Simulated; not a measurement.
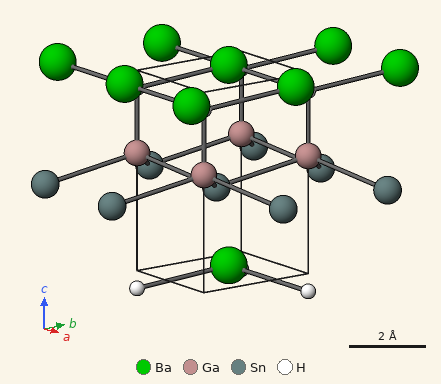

We look at a ball-and-stick model of the crystal slightly off an axis. The box is the conventional unit cell; atoms on or close to its faces, edges and corners are drawn wherever they repeat. Neighbours across the faces are drawn wherever a bond reaches them. Cell: a = 4.60 Å, b = 4.60 Å, c = 5.39 Å, α = 90.00°, β = 90.00°, γ = 120.00°.

It goes back to a structure as deposited in the Crystallography Open Database. Earlier steps of the study may have refined or changed the cell and positions. It went into a calculation with the program.

Explain the picture.

Answer. It has the composition BaGaSnH. It belongs to space group P3m1 (No. 156) and has a primitive hexagonal lattice. It has 4 atoms to the cell (1 Ba, 1 Ga, 1 Sn, 1 H). With the cut-offs used for the sticks, the coordination is Ba 3, Ga 4, Sn 3 and H 4.

All computed values are from the program, DFT PBE, scalar-relativistic, plane waves, PAW. Settings: plane waves up to 420 eV, k-point mesh 12×12×8, Gaussian smearing of 0.01 eV, no spin polarisation.

Is the electronic structure metallic or gapped?

Answer. A semiconductor at this level, with a gap of 0.10 eV, direct.

Predict the Bader charges.

Answer. Ba +1.25 e; Ga -0.01 e; Sn -0.70 e; H -0.54 e.

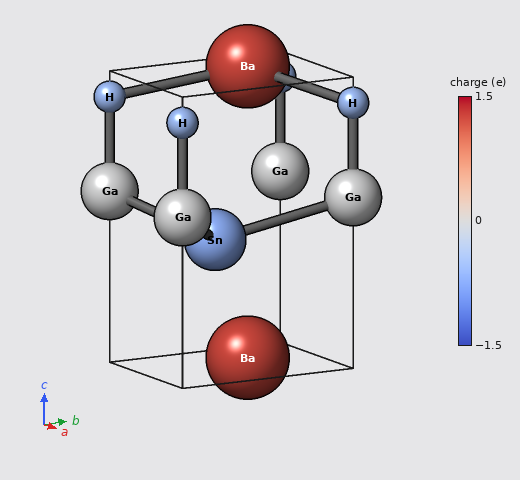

The atoms coloured by those charges. The run's cell of 4 atoms is drawn, so axes and origin can differ from the first picture.

Do the forces and the stress vanish for this geometry?

Answer. Yes. All forces vanish to within 0.01 eV/Å. The pressure is 0.0 GPa, close to zero.

The PBE single point behind this (4 atoms in its input) took 3.6 min (wall time) on one thread of Arm Neoverse V1, with a peak memory of 0.87 GiB. Launch command: `dft run input.yaml --threads 1 --pin off --max-ram 2560MiB --backend cpu --events-out ev --progress --plain --runs-dir out`. The host was shared, so the time is rough. The program was a development build.
